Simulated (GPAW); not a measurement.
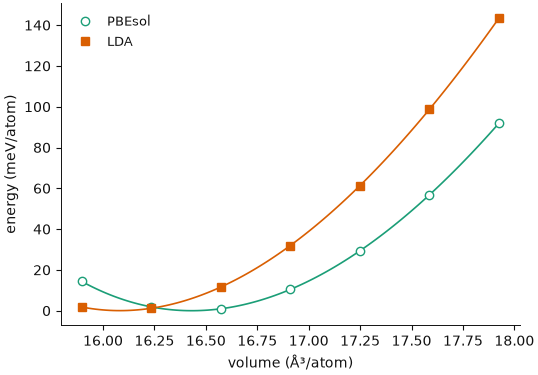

The plot gives the computed energy against volume, with one curve for each functional, for NbW (space group Cmmm).

How it was computed, with GPAW 26.7.0: PAW DFT in plane waves, on a grid or in atomic orbitals, no spin polarisation; energies at scaled volumes of the given cell, shape and fractions fixed, counted from the fit's minimum, third-order Birch-Murnaghan fit. All runs: no spin polarisation.

k mesh 8×8×5; occupations Fermi–Dirac; smearing width 0.05 eV; wave cutoff 600 eV.

Settings that differ: PBEsol: potentials PAW-data-sets-made-by gpaw-setup-for-the-functional; LDA: potentials GPAW-PAW-data-sets-(gpaw-data-1.2.1).

Order the curves by fitted equilibrium volume, smallest first.

Answer. LDA 16.082, PBEsol 16.431 Å³/atom.

Order the curves by fitted bulk modulus, smallest first.

Answer. PBEsol 250.4, LDA 260.4 GPa.

Caveats: the atomic fractions, and in a volume scan the shape, are frozen while scaling, which makes layered, chain and framework solids too stiff.

The computed values:

PBEsol:
```json
{"volume (Å³/atom)": "15.90", "energy (meV/atom)": "14.39"}
{"volume (Å³/atom)": "16.23", "energy (meV/atom)": "1.89"}
{"volume (Å³/atom)": "16.57", "energy (meV/atom)": "0.93"}
{"volume (Å³/atom)": "16.91", "energy (meV/atom)": "10.41"}
{"volume (Å³/atom)": "17.25", "energy (meV/atom)": "29.34"}
{"volume (Å³/atom)": "17.59", "energy (meV/atom)": "56.78"}
{"volume (Å³/atom)": "17.93", "energy (meV/atom)": "91.91"}
```

LDA:
```json
{"volume (Å³/atom)": "15.90", "energy (meV/atom)": "2"}
{"volume (Å³/atom)": "16.23", "energy (meV/atom)": "1"}
{"volume (Å³/atom)": "16.57", "energy (meV/atom)": "12"}
{"volume (Å³/atom)": "16.91", "energy (meV/atom)": "32"}
{"volume (Å³/atom)": "17.25", "energy (meV/atom)": "61"}
{"volume (Å³/atom)": "17.59", "energy (meV/atom)": "99"}
{"volume (Å³/atom)": "17.93", "energy (meV/atom)": "144"}
```

Wall times with 2 atoms in the input: LDA equation of state, 3.7 min; PBEsol equation of state, 3.8 min. They ran on one thread of Intel Xeon at 2.7 GHz. Each time covers all that its run computed. The hosts were shared with other jobs.
